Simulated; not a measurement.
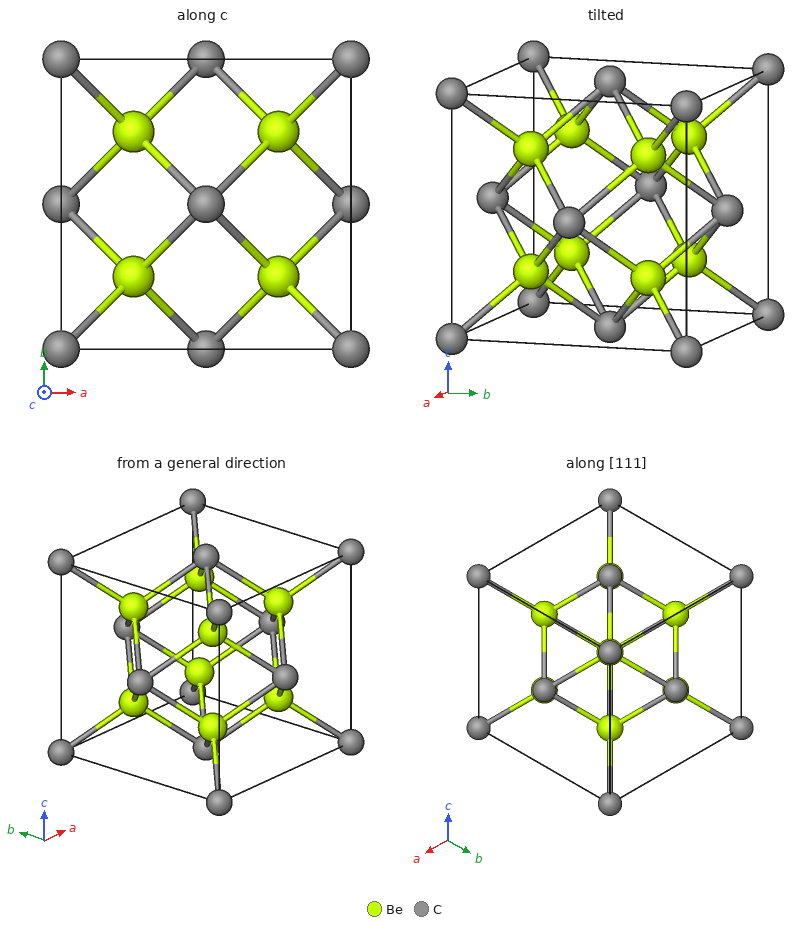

An orthographic ball-and-stick view of the structure, along the c axis, slightly off an axis, from a general direction and along [111]. The edges of the conventional unit cell are marked.

Bonding distances used: Be–C up to 2.24 Å (cut-off distances).

What is the formula unit?

Be2C. The cell holds 8 Be, 4 C, counting shared atoms by their share.

Identify the Bravais lattice.

Face-centred cubic.

What space-group symmetry does the structure have?

Fm-3m (No. 225), with Be on 8c and C on 4a.

What structure family is shown?

Antifluorite.

Describe the environment of the Be atoms.

Each Be has four C in a tetrahedral arrangement.

How far does the bonding extend?

The bonds build a three-dimensional framework.

It derives from a structure listed in the Materials Project. Earlier steps of the study may have refined or changed the cell and positions. A calculation with the program used it as input.

Run time: the PBE single point behind this (3 atoms in its input) needed 1.6 s of wall time on one thread (processor not recorded). Command: `dft run input.yaml --threads 1 --pin off --max-ram 1331MiB --backend cpu --events-out ev --progress --plain --runs-dir out`. The program was a development build.
